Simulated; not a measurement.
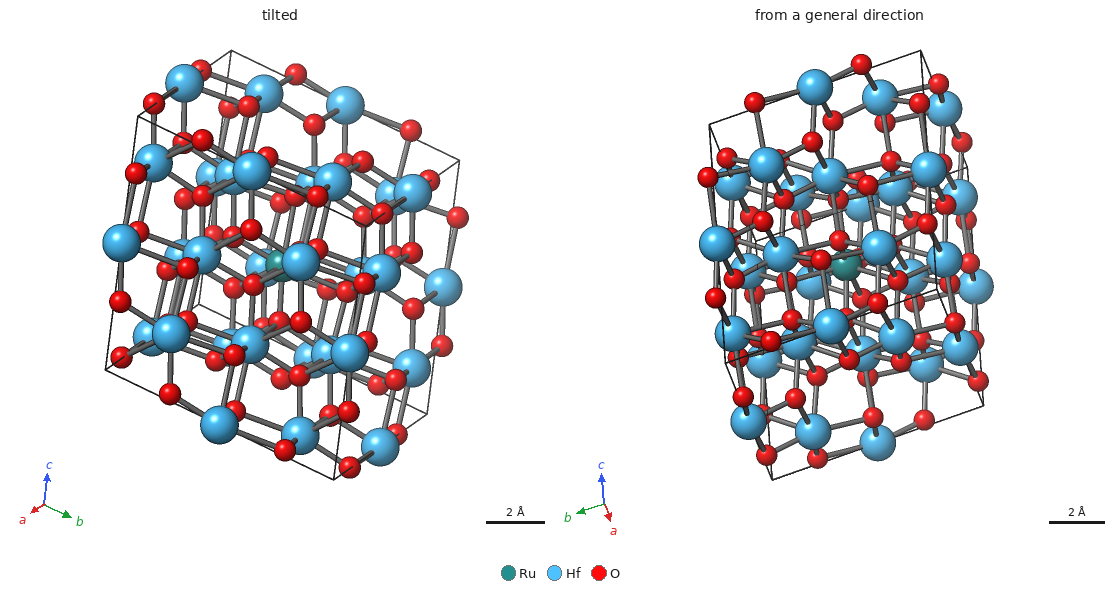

Shown here is a ball-and-stick view of the crystal, taken slightly off an axis and from a general direction. One supercell is framed, with atoms on its boundary repeated. The host is HfO2, in a cell of 48 sites, and the cell is neutral.

What imperfection does the supercell contain?

Answer. Ruthenium on a hafnium site (a substitutional impurity). It is bonded to eight O in a distorted cubic arrangement at about 2.0 to 2.5 Å. Not all metal-metal contacts are counted.

Calculation details: DFT PBE, scalar-relativistic, plane waves, PAW; an energy cutoff of 420 eV, k-point mesh 2×2×2, Gaussian smearing of 0.01 eV, collinear spins.

Is there a net moment in the defective cell?

Answer. No net moment.

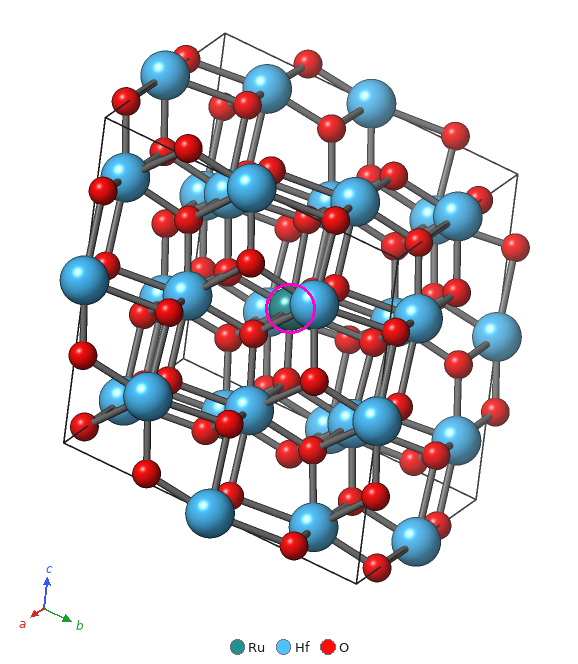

The same cell with a ring at the defect's site.

The atoms were relaxed in the host's cell with DFT PBE, scalar-relativistic, plane waves, PAW.

Cost: the PBE relaxation behind this (48 atoms in its input) took 8.8 min (wall time) on 4 threads of virtual AMD Turin (Zen 5), with a peak memory of 4.1 GiB. The machine was shared, and the program was a development build.
